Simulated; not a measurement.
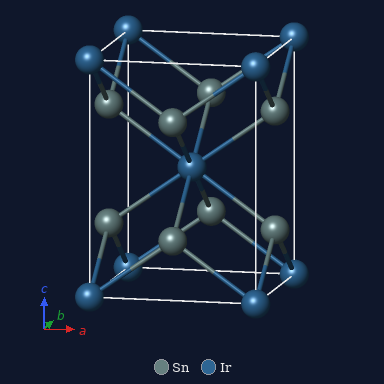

System: Sn₂Ir, space group Fm-3m (No. 225). The picture shows the cell.

Structure:
```xyz
6
Lattice="3.1824 3.1824 0.0000 -3.1824 3.1824 0.0000 0.0000 0.0000 6.3649" Properties=species:S:1:pos:R:3 pbc="T T T"
Sn   -1.5912    1.5912    4.7736
Sn    1.5912    1.5912    4.7736
Sn    1.5912    1.5912    1.5912
Sn   -1.5912    1.5912    1.5912
Ir    0.0000    0.0000    0.0000
Ir    0.0000    3.1824    3.1824
```

Calculation: energy, stress and cell of a relaxed crystal along a series of strains, atoms and what the cell freedom names relaxed within the symmetry; stress is positive in compression; plane waves with PAW datasets, Γ-centred k mesh; energies extrapolated to zero smearing. Level: r2SCAN, no spin polarisation.

wave cutoff 500 eV; k mesh 8×8×6; occupations Gaussian; smearing width 0.1 eV; strain kind isotropic; cell freedom cell held, all vectors scaled.

What does the calculation give for the energy change and stress zz against strain? The strain takes the values −4.5, −3.0, −1.5, 0.0, 1.5, 3.0, 4.5 %.

The energy rises on both sides of the starting structure, which is therefore the lowest of these points. The energy change is 192 meV/atom at strain −4.5 % and 130 meV/atom at 4.5 %; the lowest computed point is at strain 0.0 % (0 meV/atom), in a single well. The stress zz falls from 25.24 GPa at strain −4.5 % to −11.86 GPa at 4.5 %, and changes sign near 0.0 %. The solid is metallic at every point.

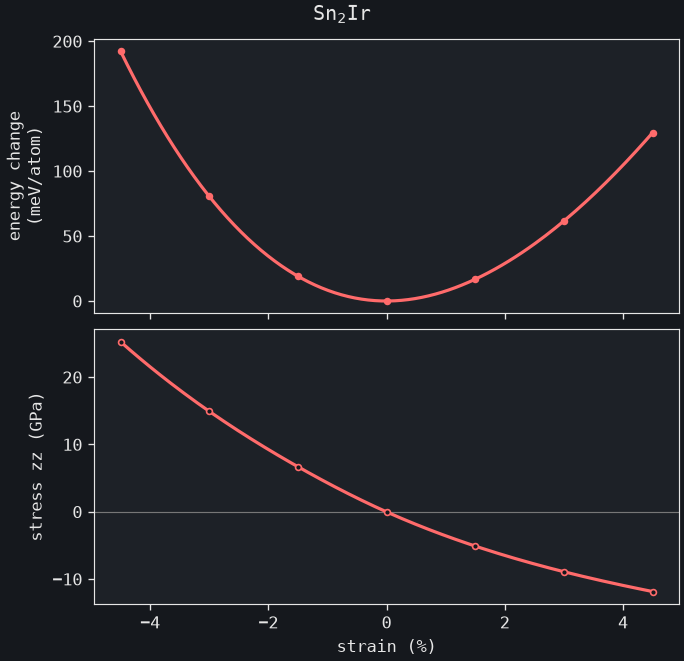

Timing: 7 timed runs behind this (r2SCAN single point; inputs of 6 atoms) took 43 to 60 s of wall time each (median 54 s), on one thread of Arm Neoverse V1. Launch command: `dft run input.yaml --threads 1 --pin off --max-ram 2560MiB --backend cpu --events-out ev --progress --plain --runs-dir out`. The hosts were shared with other jobs. The program was a development build.
